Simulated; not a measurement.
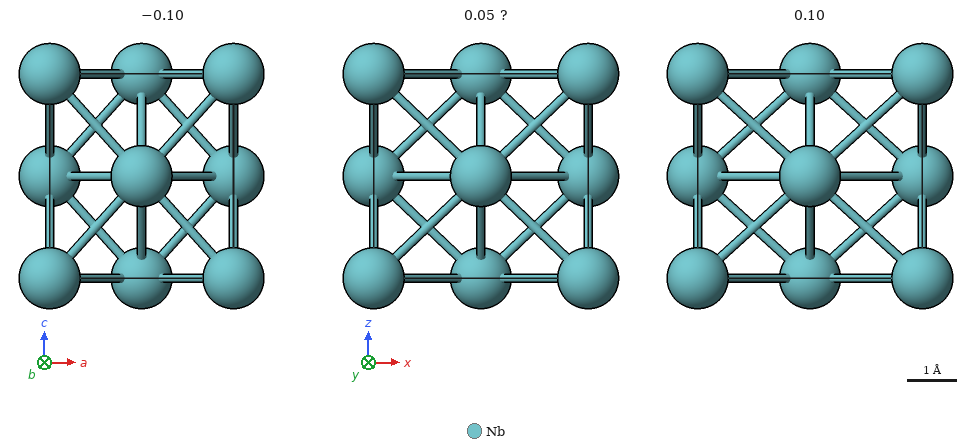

Energy scan for crystalline Nb (Fm-3m), in which the cell is strained along x alone, with the atoms kept at their fractional coordinates. x, y and z are the Cartesian axes of the input. The picture is a ball-and-stick view of the conventional cell (4 times the calculation's cell), seen along the b axis. Lengths and directions refer to the drawn axes.

Computed with an electronic-structure code, DFT PBE, scalar-relativistic, plane waves, PAW. Settings: plane-wave cutoff 420 eV; k-point mesh 20 × 20 × 20; occupations gaussian; smearing width 0.15 eV; no spin polarisation. Energies (free energies at the smearing named) are counted from the cell as listed in its source, which wasn't relaxed.

| strain | ΔE (meV/atom) |
| --- | --- |
| −0.1000 | −20.9 |
| −0.0750 | −19.2 |
| −0.0500 | −12.4 |
| −0.0250 | −5.2 |
| 0.0000 | 0.0 |
| 0.0250 | 3.7 |
| 0.0500 | ? |
| 0.0750 | 21.0 |
| 0.0875 | 29.4 |
| 0.1000 | 39.6 |

**One row is withheld. What is its energy?**

A straight line between the two neighbours gives 12.4 meV/atom. A cubic through the four nearest rows (0.0000, 0.0250, 0.0750, 0.0875) gives, with Lagrange weights, (−0.1429)(0.0) + (0.6000)(3.7) + (1.0000)(21.0) + (−0.4571)(29.4) = 9.8 meV/atom. The calculation gives 9.7 meV/atom, so the cubic is 0.1 meV/atom too high and the straight line 2.7 meV/atom too high, as the curve bends upwards here.

The whole profile:

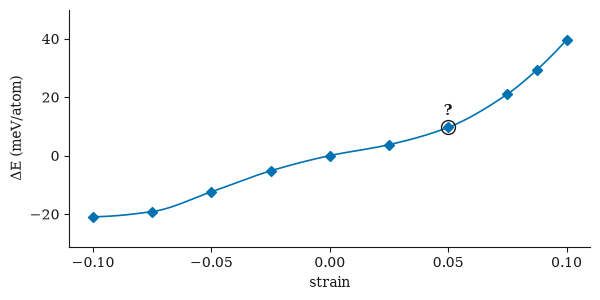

Timing: 10 of the runs behind this (PBE single point) took 2.4 to 5.4 s of wall time each (median 5 s), on one thread (processor not recorded). Launch command: `dft run input.yaml --threads 1 --pin off --max-ram 1228MiB --backend cpu --events-out ev --progress --plain --runs-dir out`. The program was a development build.
